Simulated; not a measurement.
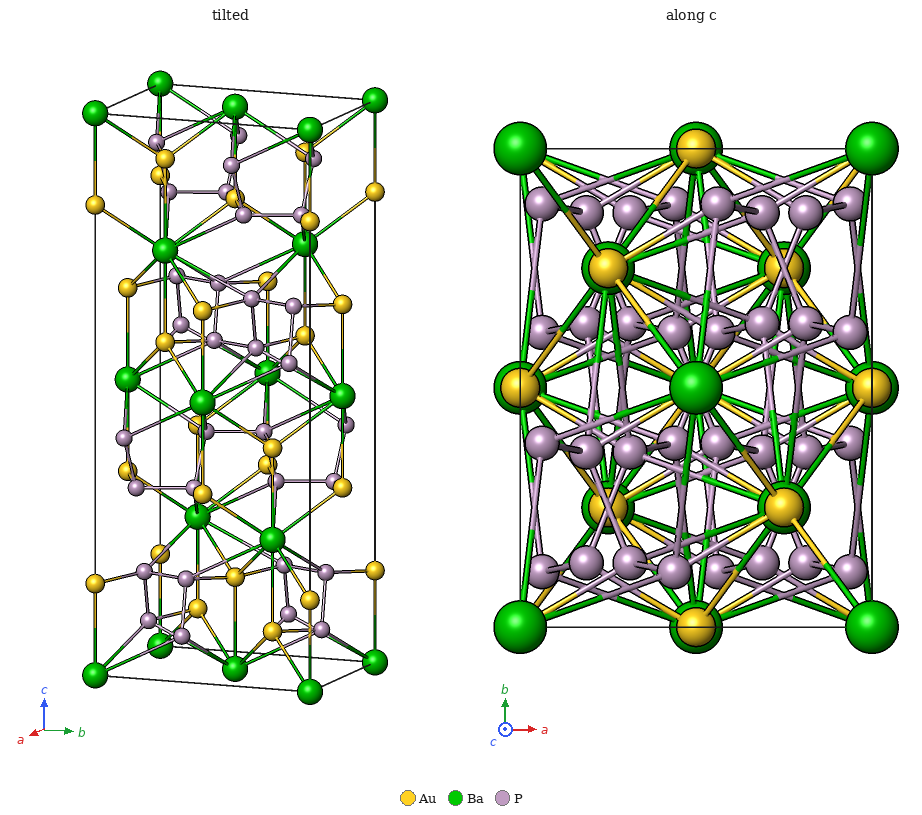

Ball-and-stick drawing of the structure, looking slightly off an axis and along the c axis. Lines trace the edges of the conventional unit cell. Cell: a = 6.57 Å, b = 8.94 Å, c = 22.02 Å, α = 90.00°, β = 90.00°, γ = 90.00°.

About the cell: it is a measured structure from the Crystallography Open Database, scaled to 102.5 % of the listed volume, and it is unrelaxed. It was run through an electronic-structure code as a DFT input.

Question: Notes on the structure:

Answer: It has the composition BaP₄Au₂. The symmetry is that of Fddd (No. 70), on a face-centred orthorhombic lattice. In the cell are 8 Ba, 32 P, 16 Au, which makes 8 formula units.

Calculation details: DFT, PAW plane waves, r2SCAN; 500 eV cutoff, k-points about 0.24 Å⁻¹ apart, Methfessel-Paxton smearing of 0.015 eV, no spin polarisation.

Question: What does the calculation say: metal or gapped?

Answer: A semiconductor at this level, with a gap of 0.77 eV on the k-mesh.

Question: What charge does Bader's analysis assign to each element?

Answer: Ba +1.48 e; P -0.20 e; Au -0.34 e.

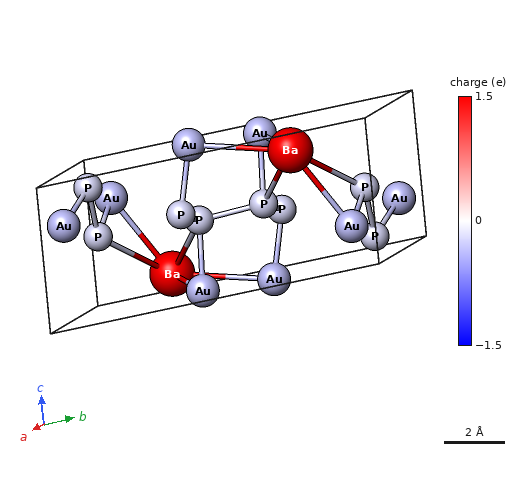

The atoms coloured by those charges. The run's cell of 14 atoms is drawn, so axes and origin can differ from the first picture.

Question: Has the structure come to rest?

Answer: No. The largest force is 0.37 eV/Å, on P. The pressure is -0.9 GPa, so the cell would contract.

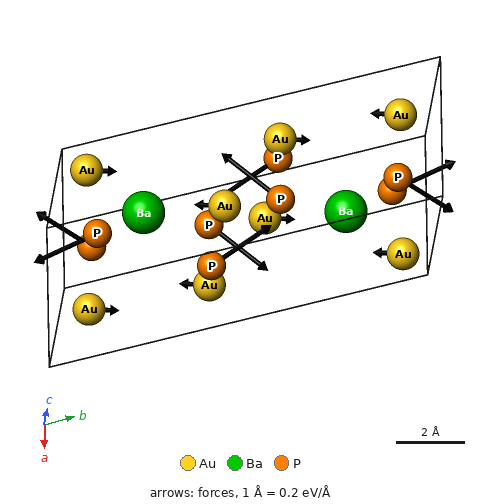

The forces as arrows. The run's cell of 14 atoms is drawn, so axes and origin can differ from the first picture.

Time and hardware: the run behind this (14 atoms in its input) took 3.5 min of wall time on one thread of Intel Xeon 6975P-C (Granite Rapids). The command was `dft run input.yaml --threads 1 --pin off --max-ram 2560MiB --backend cpu --events-out ev --progress --plain --runs-dir out`. The host was shared with other jobs. The program was a development build.
